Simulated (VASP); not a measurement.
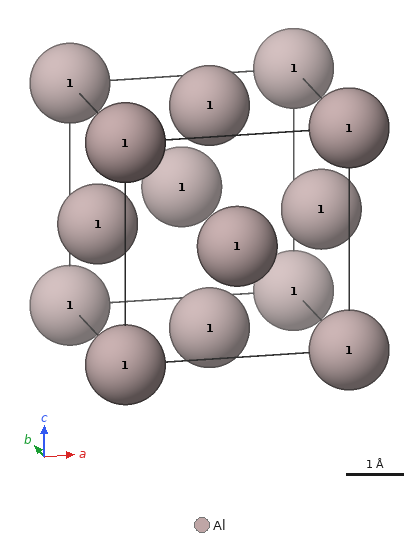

**Figure 1.** The starting structure (spheres-only view of the cell 4 times as large as that of the calculation, set on its symmetry axes, seen slightly off an axis; atoms are numbered from 1 in the order of the input).

Geometry relaxation, with input and output: Al (part 1 of 2)

System: Al (Fm-3m, 1 atom in the cell).
Method: Kohn-Sham DFT of a periodic cell, PBEsol, VASP PAW PBE potentials, recommended, no spin polarisation (VASP 6.6.1).

The structure derives from an entry of the Crystallography Open Database. It belongs to a series of runs on one base structure; here: pressure_gpa = 10.

### OSZICAR
```
N       E                     dE             d eps       ncg     rms          rms(c)
DAV:   1    -0.142307264437E+01   -0.14231E+01   -0.99527E+02   560   0.394E+02
DAV:   2    -0.410522993810E+01   -0.26822E+01   -0.25411E+01   725   0.331E+01
DAV:   3    -0.412779381260E+01   -0.22564E-01   -0.22561E-01   770   0.392E+00
DAV:   4    -0.412785373697E+01   -0.59924E-04   -0.59925E-04   755   0.203E-01
DAV:   5    -0.412785415603E+01   -0.41906E-06   -0.41808E-06   740   0.135E-02    0.138E+00
RMM:   6    -0.411099998036E+01    0.16854E-01   -0.17736E-03   560   0.311E-01    0.795E-01
RMM:   7    -0.409961211541E+01    0.11388E-01   -0.51421E-03   560   0.522E-01    0.134E-01
RMM:   8    -0.409962073090E+01   -0.86155E-05   -0.19176E-04   560   0.135E-01    0.288E-02
RMM:   9    -0.409962405239E+01   -0.33215E-05   -0.33710E-05   560   0.575E-02    0.157E-02
RMM:  10    -0.409962366303E+01    0.38937E-06   -0.67309E-06   558   0.259E-02
   1 F= -.30633630E+01 E0= -.30613647E+01  d E =-.306336E+01
       N       E                     dE             d eps       ncg     rms          rms(c)
DAV:   1    -0.399337784969E+01    0.10625E+00   -0.16683E+00   730   0.897E+00    0.121E+00
RMM:   2    -0.398554074707E+01    0.78371E-02   -0.83332E-03   560   0.906E-01    0.480E-01
RMM:   3    -0.398046014749E+01    0.50806E-02   -0.24284E-03   560   0.426E-01    0.163E-01
RMM:   4    -0.398030754826E+01    0.15260E-03   -0.77786E-04   560   0.232E-01    0.221E-01
RMM:   5    -0.398031148939E+01   -0.39411E-05   -0.50211E-05   558   0.779E-02    0.928E-02
RMM:   6    -0.398031126205E+01    0.22734E-06   -0.11357E-05   535   0.298E-02    0.425E-02
RMM:   7    -0.398031073205E+01    0.53000E-06   -0.20234E-06   448   0.137E-02
   2 F= -.31177934E+01 E0= -.31161895E+01  d E =-.544304E-01
       N       E                     dE             d eps       ncg     rms          rms(c)
DAV:   1    -0.406031873864E+01   -0.80007E-01   -0.16331E-01   715   0.273E+00    0.379E-01
RMM:   2    -0.405949885210E+01    0.81989E-03   -0.82684E-04   560   0.279E-01    0.165E-01
RMM:   3    -0.405895890155E+01    0.53995E-03   -0.25873E-04   560   0.138E-01    0.458E-02
RMM:   4    -0.405894997622E+01    0.89253E-05   -0.86553E-05   560   0.771E-02    0.735E-02
RMM:   5    -0.405895108811E+01   -0.11119E-05   -0.42701E-06   522   0.227E-02    0.198E-02
RMM:   6    -0.405895134572E+01   -0.25761E-06   -0.93407E-07   379   0.941E-03
   3 F= -.31406843E+01 E0= -.31388337E+01  d E =-.773214E-01
```

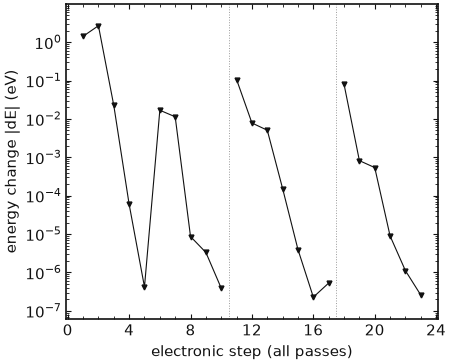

**Figure 2.** Convergence of the self-consistent field: energy change |dE| against the electronic step. Each stretch between dotted lines is the SCF of one geometry step of a relaxation. The 3 ionic steps take 6 to 10 electronic steps each. The density is held fixed in the first few steps, and dE rises again when its update begins.

### Parts of OUTCAR
```
PREC = Accurate
   ENCUT = 600
   EDIFF = 1E-6
   ISMEAR = -1
   LREAL = False
   LASPH = True
   NELM = 80
   ISIF = 3
   GGA = PS
   IBRION = 2
   NSW = 40
   EDIFFG = -0.005
   PSTRESS = 100

 ion  position               nearest neighbor table
   1  0.000  0.000  0.000-

  LATTYP: Found a face centered cubic cell.
 ALAT       =     4.0496100000

  Lattice vectors:

 A1 = (   0.0000000000,   2.0248050000,   2.0248050000)
 A2 = (   2.0248050000,   0.0000000000,   2.0248050000)
 A3 = (   2.0248050000,   2.0248050000,   0.0000000000)

Analysis of symmetry for initial positions (statically):
=====================================================================
 Subroutine PRICEL returns:
 Original cell was already a primitive cell.

 Routine SETGRP: Setting up the symmetry group for a
 face centered cubic supercell.

 Subroutine GETGRP returns: Found 48 space group operations
 (whereof 48 operations were pure point group operations)
 out of a pool of 48 trial point group operations.

The static configuration has the point symmetry O_h .

Analysis of symmetry for dynamics (positions and initial velocities):
=====================================================================
 Subroutine PRICEL returns:
 Original cell was already a primitive cell.

 Routine SETGRP: Setting up the symmetry group for a
 face centered cubic supercell.

 Subroutine GETGRP returns: Found 48 space group operations
 (whereof 48 operations were pure point group operations)
 out of a pool of 48 trial point group operations.

The dynamic configuration has the point symmetry O_h .

 Subroutine INISYM returns: Found 48 space group operations
 (whereof 48 operations are pure point group operations),
 and found     1 'primitive' translations

----------------------------------------------------------------------------------------

                                     Primitive cell

  volume of cell :      16.6027

  direct lattice vectors                    reciprocal lattice vectors
     0.000000000  2.024805000  2.024805000    -0.246937359  0.246937359  0.246937359
     2.024805000  0.000000000  2.024805000     0.246937359 -0.246937359  0.246937359
     2.024805000  2.024805000  0.000000000     0.246937359  0.246937359 -0.246937359

  length of vectors
     2.863506692  2.863506692  2.863506692     0.427708053  0.427708053  0.427708053

  position of ions in fractional coordinates (direct lattice)
     0.000000000  0.000000000  0.000000000

  ion indices of the primitive-cell ions
   primitive index   ion index
                 1           1

----------------------------------------------------------------------------------------

 KPOINTS: regular mesh

Automatic generation of k-mesh.
 Grid dimensions read from file:
 generate k-points for:   11   11   11

 Generating k-lattice:

  Cartesian coordinates                     Fractional coordinates (reciprocal lattice)
    -0.022448851  0.022448851  0.022448851     0.090909091  0.000000000  0.000000000
     0.022448851 -0.022448851  0.022448851     0.000000000  0.090909091  0.000000000
     0.022448851  0.022448851 -0.022448851     0.000000000  0.000000000  0.090909091

  Length of vectors
     0.038882550  0.038882550  0.038882550

  Shift w.r.t. Gamma in fractional coordinates (k-lattice)
     0.000000000  0.000000000  0.000000000

 Subroutine IBZKPT returns following result:
 ===========================================

 Found     56 irreducible k-points:

 Following reciprocal coordinates:
            Coordinates               Weight
  0.000000  0.000000  0.000000      1.000000
  0.090909  0.000000  0.000000      8.000000
  0.181818  0.000000  0.000000      8.000000
  0.272727  0.000000  0.000000      8.000000
  0.363636  0.000000  0.000000      8.000000
  0.454545  0.000000  0.000000      8.000000
  0.090909  0.090909  0.000000      6.000000
  0.181818  0.090909  0.000000     24.000000
  0.272727  0.090909  0.000000     24.000000
  0.363636  0.090909  0.000000     24.000000
  0.454545  0.090909  0.000000     24.000000
 -0.454545  0.090909  0.000000     24.000000
 -0.363636  0.090909  0.000000     24.000000
 -0.272727  0.090909  0.000000     24.000000
 -0.181818  0.090909  0.000000     24.000000
 -0.090909  0.090909  0.000000     12.000000
  0.181818  0.181818  0.000000      6.000000
  0.272727  0.181818  0.000000     24.000000
  0.363636  0.181818  0.000000     24.000000
  0.454545  0.181818  0.000000     24.000000
 -0.454545  0.181818  0.000000     24.000000
 -0.363636  0.181818  0.000000     24.000000
 -0.272727  0.181818  0.000000     24.000000
 -0.181818  0.181818  0.000000     12.000000
 [... further k-points ...]
   k-points           NKPTS =     56   k-points in BZ     NKDIM =     56   number of bands    NBANDS=      5
   number of dos      NEDOS =    301   number of ions     NIONS =      1
   total plane-waves  NPLWV =  13824
   dimension x,y,z NGX =    24 NGY =   24 NGZ =   24
   dimension x,y,z NGXF=    48 NGYF=   48 NGZF=   48
   ions per type =               1
   NGX,Y,Z   is equivalent  to a cutoff of  13.93, 13.93, 13.93 a.u.
   NGXF,Y,Z  is equivalent  to a cutoff of  27.87, 27.87, 27.87 a.u.
 SYSTEM =  unknown system
   PREC   = accura    normal or accurate (medium, high low for compatibility)
   ISTART =      0    job   : 0-new  1-cont  2-samecut
   ICHARG =      2    charge: 1-file 2-atom 10-const
   ISPIN  =      1    spin polarized calculation?
   LNONCOLLINEAR =      F non collinear calculations
   LSORBIT =      F    spin-orbit coupling
   LASPH  =      T    aspherical Exc in radial PAW
   ENCUT  =  600.0 eV  44.10 Ry    6.64 a.u.   5.72  5.72  5.72*2*pi/ulx,y,z
   NELM   =     80;   NELMIN=  2; NELMDL= -5     # of ELM steps
   EDIFF  = 0.1E-05   stopping-criterion for ELM
   LREAL  =      F    real-space projection
   EDIFFG = -.5E-02   stopping-criterion for IOM
   NSW    =     40    number of steps for IOM
   IBRION =      2    ionic relax: 0-MD 1-quasi-New 2-CG
   NFREE  =      1    steps in history (QN), initial steepest desc. (CG)
   ISIF   =      3    stress and relaxation
   ISYM   =      2    0-nonsym 1-usesym 2-fastsym
   POTIM  = 0.5000    time-step for ionic-motion
   TEBEG  =    0.0;   TEEND  =   0.0 temperature during run
   PSTRESS=  100.0 pullay stress
   NELECT =       3.0000    total number of electrons
   NUPDOWN=      -1.0000    fix difference up-down
   EMIN   =  10.00;   EMAX   =-10.00  energy-range for DOS
   EFERMI =   0.00;   METHOD = LEGACY
   ISMEAR =    -1;   SIGMA  =   0.05  broadening in eV -4-tet -1-fermi 0-gaus
   EFERMI_NEDOS =   21; number of points for ismear=-14 and -15
   IALGO  =     68    algorithm
   IMIX   =      4    mixing-type and parameters
     AMIX     =   0.40;   BMIX     =  1.00
     AMIX_MAG =   1.60;   BMIX_MAG =  1.00
  volume/ion in A,a.u.               =      16.60       112.04
  Fermi-wavevector in a.u.,A,eV,Ry     =   0.925526  1.748991 11.654733  0.856599
  Thomas-Fermi vector in A             =   2.051390
   LORBIT       =      0    0 simple, 1 ext, 2 COOP (PROOUT), +10 PAW based schemes
   GGA     = PS    functional components
   LHFCALC =     F    Hartree Fock is set to
   AEXX    =    0.0000 exact exchange contribution
   IVDW    =     0    specifies the selected vdW correction
   LEPSILON=     F    determine dielectric tensor
   LRPA    =     F    only Hartree local field effects (RPA)
 conjugate gradient relaxation of ions
 non-spin polarized calculation
 RMM-DIIS sequential band-by-band and
  energy-cutoff  :      600.00
  volume of cell :       16.60
 maximum number of plane-waves:       564
   NGX = 11   NGY = 11   NGZ = 11

--------------------------------------- Ionic step        1  -------------------------------------------

 number of electron       3.0000000 magnetization

 Free energy of the ion-electron system (eV)
  ---------------------------------------------------
  ext. energy  EPLUGINS =         0.00000000
  ---------------------------------------------------
  free energy    TOTEN  =        -4.09962366 eV

  energy without entropy =       -4.09562720  energy(sigma->0) =       -4.09762543

------------------------ aborting loop because EDIFF is reached ----------------------------------------
```

Command: `mpirun -np 1 vasp_std > vasp.out`.
